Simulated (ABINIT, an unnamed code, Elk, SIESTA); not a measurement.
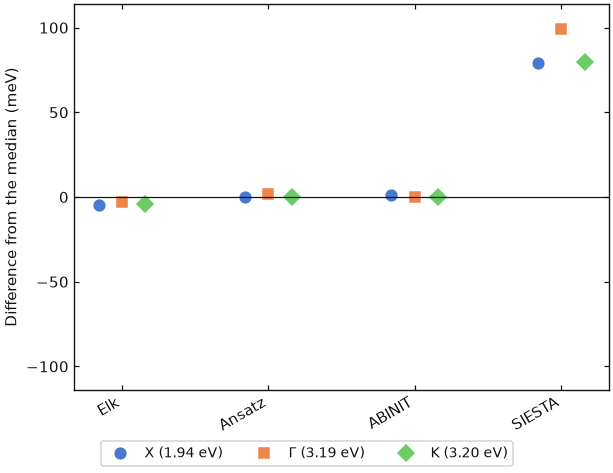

Lowest conduction level at each named k point, counted from the valence-band top at Γ, for rocksalt CaSe, space group Fm-3m, 2 atoms in the primitive cell; cubic a = 5.912 Å. Four programs ran PBEsol (no spin polarisation, no spin-orbit coupling) on the same cell and 8×8×8 k mesh. The plot shows each result less the median of the plane-wave and all-electron runs, which the legend gives.

Q: How well do the programs agree?

A: The plane-wave and all-electron programs (unnamed code, Elk and ABINIT) agree within 6 meV at these points. SIESTA departs by up to +99 meV (at Γ). At a point that isn't plotted the departure is larger: +242 meV for SIESTA at L.

| program | kind | valence electrons | X (eV) | Γ (eV) | K (eV) |
| --- | --- | --- | --- | --- | --- |
| Elk | all-electron | – | 1.931 | 3.189 | 3.198 |
| unnamed code | plane waves | 26 | 1.936 | 3.194 | 3.202 |
| ABINIT | plane waves | 26 | 1.937 | 3.192 | 3.202 |
| SIESTA | local basis | 26 | 2.015 | 3.291 | 3.282 |

Settings. all-electron APW+lo, Fermi-Dirac smearing of 0.05 eV (Elk 11.2.3 (patched build)). Unnamed-code PAW, 420 eV cutoff, Fermi-Dirac smearing of 0.05 eV (unnamed code). PseudoDojo NC SR PBEsol v0.4.1 standard, 1170 eV cutoff, Fermi-Dirac smearing of 0.05 eV (ABINIT 10.8.3 (patched build)). PseudoDojo 0.4 standard (PBEsol files), Fermi-Dirac smearing of 0.05 eV (SIESTA 5.4.2).

Spin-orbit coupling is left out, which matters for Se. LDA, GGA and most meta-GGA functionals understate gaps. The unnamed code: the PAW data sets were made with another functional. SIESTA: the basis of atomic orbitals isn't converged, which shifts gaps and empty levels.

Wall time with 2 atoms in the input: PBEsol single point in the unnamed code, 0.58 s on 2 threads. The hosts were shared, so times are rough. The unnamed code was a development build.
